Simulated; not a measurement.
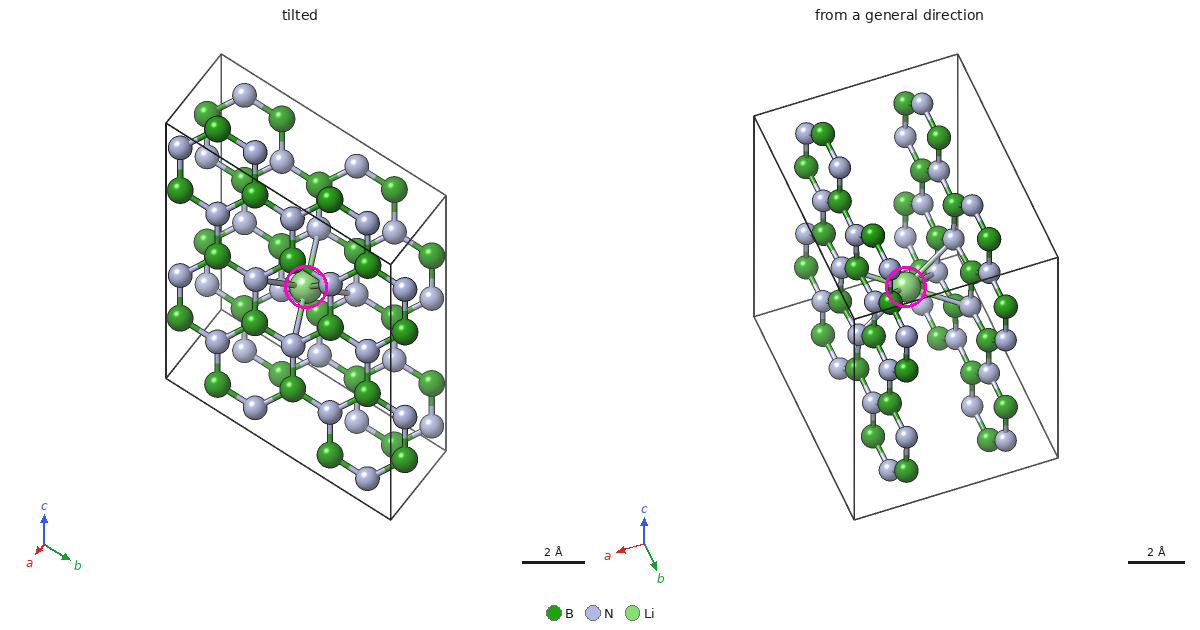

Shown here is a ball-and-stick view of the crystal, taken slightly off an axis and from a general direction. The supercell is drawn as a box. The host is BN, in a cell of 48 sites, and the cell carries a charge of +1. A ring marks the defect's site.

**Where does the cell differ from the host, and how?**

An interstitial lithium atom. It is bonded to six N at about 2.4 Å.

The atoms were relaxed in the host's cell with the program, DFT PBE, scalar-relativistic, plane waves, PAW.

Run time: the PBE relaxation behind this (49 atoms in its input) took 25 s on 4 threads of Arm Neoverse V2, with a peak memory of 1.8 GiB. The machine was shared with other jobs. The program was a development build.
